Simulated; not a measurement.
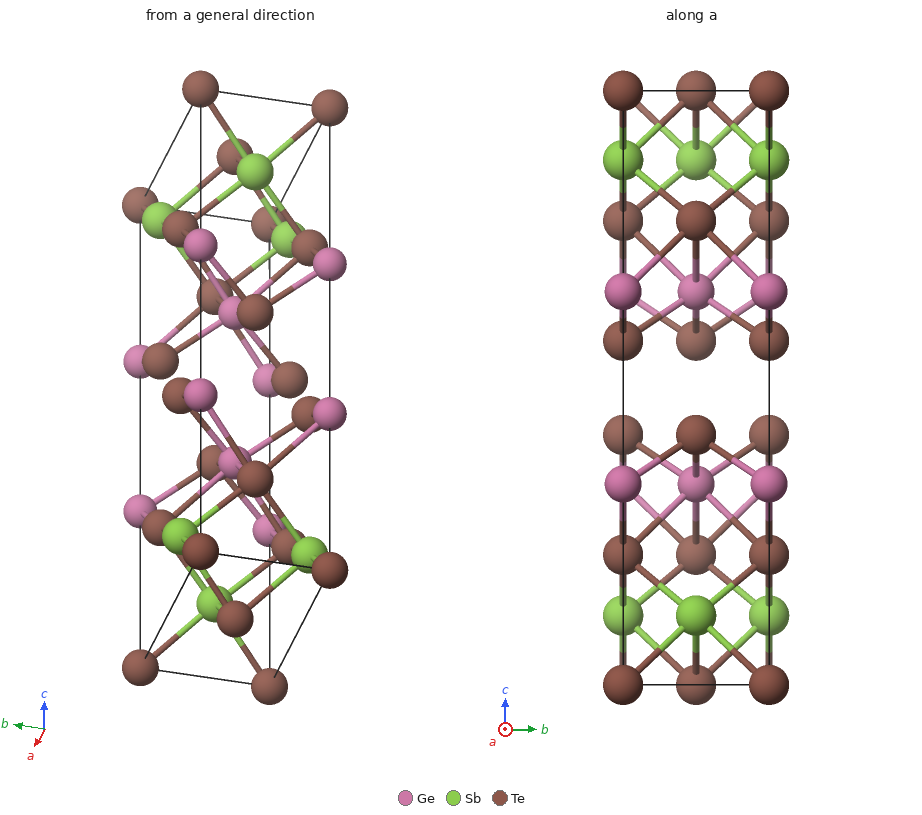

This ball-and-stick model is shown from a general direction and along the a axis. One conventional unit cell is framed, with atoms on its boundary repeated.

Edges and angles: a = 7.132 Å, b = 4.202 Å, c = 17.106 Å, α = 90.00°, β = 90.00°, γ = 90.00°.

Connected in the drawing: Ge–Te up to 3.35 Å, Sb–Te up to 3.60 Å (cut-off distances).

**Count the atoms and give the formula.**

Ge2Sb2Te5. The cell holds 4 Ge, 4 Sb, 10 Te, counting shared atoms by their share.

**Which Bravais lattice does it have?**

Base-centred monoclinic.

**What lies around Ge?**

Each Ge has six Te in a distorted octahedral arrangement at about 2.8 to 3.2 Å.

**What is the topology of the bonding, in broad terms?**

The contacts within bonding distance build Ge2Sb2Te5 layers parallel to (001).

Its origin is a structure listed in the Materials Project. The cell was then strained or its atoms displaced on purpose. A calculation with the program used it as input.

Run time: the PBEsol single point behind this (9 atoms in its input) took 53 s (wall time) on 2 threads of Intel Xeon 6975P-C (Granite Rapids), with a peak memory of 2.2 GiB. The host was shared with other jobs. The program was a development build.
